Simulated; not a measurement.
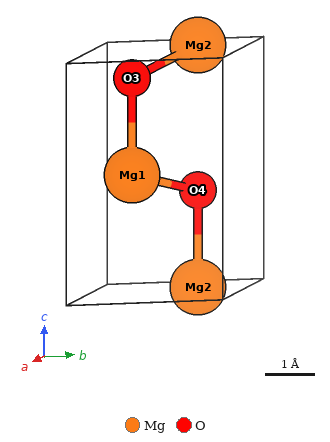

Figure 1. The structure as given in the input (ball-and-stick view of the cell of the calculation, seen slightly off an axis; atoms are numbered from 1 in the order of the input).

**Two runs on MgO**

System: MgO (P6₃mc, 4 atoms in the cell).
Method of run A: Kohn-Sham DFT of a periodic cell, PBEsol, built-in PAW, no spin polarisation.

The structure derives from a Materials Project entry. Text and figures count atoms from 1; the logs count them from 0 in places.

The input, run A:
```yaml
crystal:
  lattice:
    - [3.329693499, 0.0, 0.0]
    - [-1.6648467495, 2.8835991569, 0.0]
    - [0.0, 0.0, 5.0158818481]
  atoms:
    - { symbol: Mg, position: [0.6666666667, 0.3333333333, 0.50215974] }
    - { symbol: Mg, position: [0.3333333333, 0.6666666667, 0.00215974] }
    - { symbol: O, position: [0.6666666667, 0.3333333333, 0.90244026] }
    - { symbol: O, position: [0.3333333333, 0.6666666667, 0.40244026] }
hamiltonian:
  xc: pbesol
  pseudopotentials: { kind: paw }
kpoints:
  mp_grid: { grid: [9, 9, 6] }
scf:
  occupations: { method: fermi_dirac, width: 0.05 }
output:
  forces: true
  stress: true
  eigenvalues: true
```

Command:
```bash
dft run input.yaml --threads 2 --pin off --max-ram 5632MiB --backend cpu --events-out ev --progress --plain --runs-dir out
```

Hardware: 2 threads of Intel Xeon @ 2.70GHz, 189 GiB of memory available, shared host.

Output, shortened to warnings, some set-up lines, iterations and results (run A):
```
Basis set: ecut = 420 eV, 953 PW (Γ), exchange–correlation on 48×48×72 points (8 copies of the dense FFT grid, shifted against one another)
Symmetry: 12 space group operations
k-points: 48 of 486 (time reversal used)
Initial density: superposition of atomic densities (neutral atoms: chi_scale 0, normalization atom), corrected by the library's trained network
[...]
SCF iter   1: F=—  HF=-4951.294910 eV  |F-HF|=—  |Δ(HF+E_count)|=         —  Δρ=1.38e-2  dr2=7.91e-2  ethr=1.77e-3  ⟨swp⟩=5.8  Hψ=4486  notcnv=0
SCF iter   2: F=—  HF=-4951.273377 eV  |F-HF|=—  |Δ(HF+E_count)|=   2.15e-2  Δρ=2.86e-3  dr2=1.50e-3  ethr=2.47e-4  ⟨swp⟩=2.0  Hψ=1786  notcnv=0
SCF iter   3: F=—  HF=-4951.272990 eV  |F-HF|=—  |Δ(HF+E_count)|=   3.87e-4  Δρ=1.02e-3  dr2=3.61e-4  ethr=4.70e-6  ⟨swp⟩=3.0  Hψ=1729  notcnv=0
SCF iter   4: F=—  HF=-4951.273004 eV  |F-HF|=—  |Δ(HF+E_count)|=   1.39e-5  Δρ=2.61e-4  dr2=3.54e-5  ethr=1.13e-6  ⟨swp⟩=2.0  Hψ=1678  notcnv=0
SCF iter   5: F=—  HF=-4951.272908 eV  |F-HF|=—  |Δ(HF+E_count)|=   9.54e-5  Δρ=3.60e-5  dr2=6.65e-7  ethr=1.11e-7  ⟨swp⟩=2.1  Hψ=1293  notcnv=0
SCF iter   6: F=-4951.272909 eV  HF=-4951.272909 eV  |F-HF|=9.39e-9  |Δ(HF+E_count)|=   7.33e-7  Δρ=4.30e-6  dr2=9.23e-9  ethr=3.13e-10  ⟨swp⟩=5.6  Hψ=4309  notcnv=0
SCF 1 converged in 6 iterations: F = -4951.272909 eV  dr2 = 9.23e-9
SCF converged after 6 iterations
Free energy (F): -4951.272909 eV
Harris-Foulkes:  -4951.272909 eV  (|F-HF|=9.39e-9)
Internal energy: -4951.272909 eV  (E = F + TS)
E sigma→0 (E₀):  -4951.272909 eV
Fermi energy:    6.422908 eV
--- Per-component energies (eV) ---
  E_band       = -674.883682
  E_kinetic    = 506.001908
  E_local      = -3749.557284  (includes V_loc(G=0)·N_el)
  E_nonlocal   = 287.944974
  E_hartree    = 1333.957214
  E_xc         = -205.880872
  E_vxc        = -265.135728  (∫ρ·V_xc dr)
  E_paw        = -865.913503  (= ΣΔE_a)
  E_vpaw       = -122.059677  (= ΣTr[D̂ρ^β])
  E_aug_tail   = 0.004917  (compensation charges beyond the density's cutoff)
  E_ewald      = -2258.018564
  E_core_change = 0.188300  (= ΣΔE_core)
  E_smearing   = -0.000000  (= −TS)
  E_closure    = -0.000000  (closes the sum)
  Σ components = -4951.272909   (vs F -4951.272909, Δ=0.00e0)
--- Forces (eV/Å), atoms counted from 1 ---
  atom   1  Mg     0.00000000     0.00000000     0.02720843
  atom   2  Mg     0.00000000    -0.00000000     0.02720843
  atom   3  O      0.00000000     0.00000000    -0.02720314
  atom   4  O     -0.00000000    -0.00000000    -0.02720314
  max |Σ_I F_I| component: 1.06e-5 eV/Å
--- Stress (GPa, compression-positive) ---
       -2.107041       0.000000       0.000000
        0.000000      -2.107041      -0.000000
        0.000000       0.000000      -1.725577
  P = ⅓ Tr σ = -1.9799 GPa (-19.799 kbar)
```

For run B the input was changed thus:
```diff
-  xc: pbesol
+  xc: lda
```

What does this change do to the results?

The total energies belong to different methods, so their difference says nothing on which is more stable or more accurate. The pressure goes from −1.98 to −6.42 GPa. The largest force goes from 0.027 to 0.057 eV/Å. The functional changes from PBEsol to LDA. Along LDA, PBEsol, PBE and RPBE the binding weakens and the preferred volume grows, so the same cell is under more pressure with the later ones. The SCF takes 7 iterations against 6.

Output, shortened to warnings, some set-up lines, iterations and results (run B):
```
Basis set: ecut = 420 eV, 953 PW (Γ)
Symmetry: 12 space group operations
k-points: 48 of 486 (time reversal used)
Initial density: superposition of atomic densities (neutral atoms: chi_scale 0, normalization atom), corrected by the library's trained network
[...]
SCF iter   1: F=—  HF=-4919.560596 eV  |F-HF|=—  |Δ(HF+E_count)|=         —  Δρ=1.66e-2  dr2=1.20e-1  ethr=1.77e-3  ⟨swp⟩=5.9  Hψ=4482  notcnv=0
SCF iter   2: F=—  HF=-4919.522366 eV  |F-HF|=—  |Δ(HF+E_count)|=   3.82e-2  Δρ=4.98e-3  dr2=3.77e-3  ethr=3.75e-4  ⟨swp⟩=2.0  Hψ=1758  notcnv=0
SCF iter   3: F=—  HF=-4919.520301 eV  |F-HF|=—  |Δ(HF+E_count)|=   2.06e-3  Δρ=1.90e-3  dr2=1.14e-3  ethr=1.18e-5  ⟨swp⟩=2.6  Hψ=1706  notcnv=0
SCF iter   4: F=—  HF=-4919.519892 eV  |F-HF|=—  |Δ(HF+E_count)|=   4.09e-4  Δρ=4.02e-4  dr2=5.58e-5  ethr=3.57e-6  ⟨swp⟩=2.1  Hψ=1720  notcnv=0
SCF iter   5: F=—  HF=-4919.519881 eV  |F-HF|=—  |Δ(HF+E_count)|=   1.06e-5  Δρ=5.64e-5  dr2=6.32e-7  ethr=1.74e-7  ⟨swp⟩=2.3  Hψ=1742  notcnv=0
SCF iter   6: F=—  HF=-4919.519881 eV  |F-HF|=—  |Δ(HF+E_count)|=   1.29e-7  Δρ=1.78e-5  dr2=7.21e-8  ethr=3.13e-10  ⟨swp⟩=5.0  Hψ=4269  notcnv=0
SCF iter   7: F=-4919.519881 eV  HF=-4919.519881 eV  |F-HF|=2.88e-9  |Δ(HF+E_count)|=   7.06e-8  Δρ=3.34e-6  dr2=3.04e-9  ethr=2.25e-10  ⟨swp⟩=4.1  Hψ=3112  notcnv=0
SCF 1 converged in 7 iterations: F = -4919.519881 eV  dr2 = 3.04e-9
SCF converged after 7 iterations
Free energy (F): -4919.519881 eV
Harris-Foulkes:  -4919.519881 eV  (|F-HF|=2.88e-9)
Internal energy: -4919.519881 eV  (E = F + TS)
E sigma→0 (E₀):  -4919.519881 eV
Fermi energy:    6.167216 eV
--- Per-component energies (eV) ---
  E_band       = -681.936728
  E_kinetic    = 505.144749
  E_local      = -3750.018431  (includes V_loc(G=0)·N_el)
  E_nonlocal   = 291.545460
  E_hartree    = 1332.277791
  E_xc         = -205.179272
  E_vxc        = -264.772821  (∫ρ·V_xc dr)
  E_paw        = -835.771444  (= ΣΔE_a)
  E_vpaw       = -128.395732  (= ΣTr[D̂ρ^β])
  E_aug_tail   = 0.005028  (compensation charges beyond the density's cutoff)
  E_ewald      = -2258.018564
  E_core_change = 0.494802  (= ΣΔE_core)
  E_smearing   = -0.000000  (= −TS)
  E_closure    = 0.000000  (closes the sum)
  Σ components = -4919.519881   (vs F -4919.519881, Δ=0.00e0)
--- Forces (eV/Å), atoms counted from 1 ---
  atom   1  Mg     0.00000000     0.00000000     0.05726975
  atom   2  Mg     0.00000000    -0.00000000     0.05726975
  atom   3  O      0.00000000     0.00000000    -0.05727591
  atom   4  O     -0.00000000    -0.00000000    -0.05727591
  max |Σ_I F_I| component: 1.23e-5 eV/Å
--- Stress (GPa, compression-positive) ---
       -6.695874       0.000000       0.000000
        0.000000      -6.695874       0.000000
        0.000000       0.000000      -5.855448
  P = ⅓ Tr σ = -6.4157 GPa (-64.157 kbar)
```

The two runs side by side:

| quantity | run A | run B |
| --- | --- | --- |
| outcome | converged | converged |
| free energy per atom (eV) | −1237.8182 | −1229.8800 |
| gap on the mesh (eV) | 3.24 | 3.25 |
| pressure (GPa) | −1.98 | −6.42 |
| largest force (eV/Å) | 0.027 | 0.057 |
| SCF iterations | 6 | 7 |
| irreducible k-points | 48 | 48 |
| plane waves at Γ | 953 | 953 |
| wall time (shared host) | 2.7 s | 3.5 s |

For run B: The cell is under a tension of 6.4 GPa at this level, so it is not at its volume of zero pressure.
